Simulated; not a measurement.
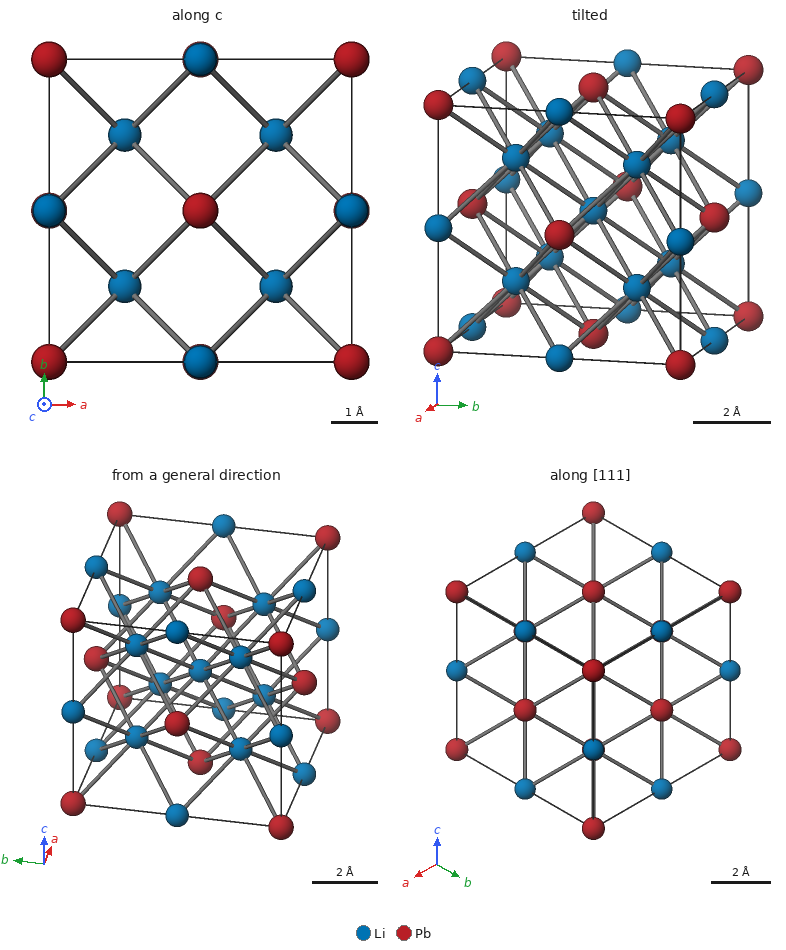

We look at a ball-and-stick model of the crystal along the c axis, slightly off an axis, from a general direction and along [111]. Atoms at the boundary of the conventional unit cell (the box) are drawn once for each face, edge or corner they touch.

Bond cut-offs: Li–Li up to 3.12 Å, Li–Pb up to 3.20 Å (cut-off distances).

Question: What ratio of elements does the structure have?

Answer: Li$_{3}$Pb. The cell holds 12 Li, 4 Pb, counting shared atoms by their share.

Question: What is the Hermann-Mauguin symbol of the space group?

Answer: Fm-3m (No. 225), with Li on 4b, Li on 8c and Pb on 4a.

Question: How far does the bonding extend?

Answer: The bonds build a three-dimensional framework.

The cell started as a structure as deposited in the Crystallography Open Database. Earlier steps of the study may have refined or changed the cell and positions. It went into a calculation with the program.

The PBEsol single point with spin-orbit coupling behind this (4 atoms in its input) took 2.1 s on 8 threads of Arm Neoverse V2, with a peak memory of 0.74 GiB. The host was shared with other jobs. The program was a development build.
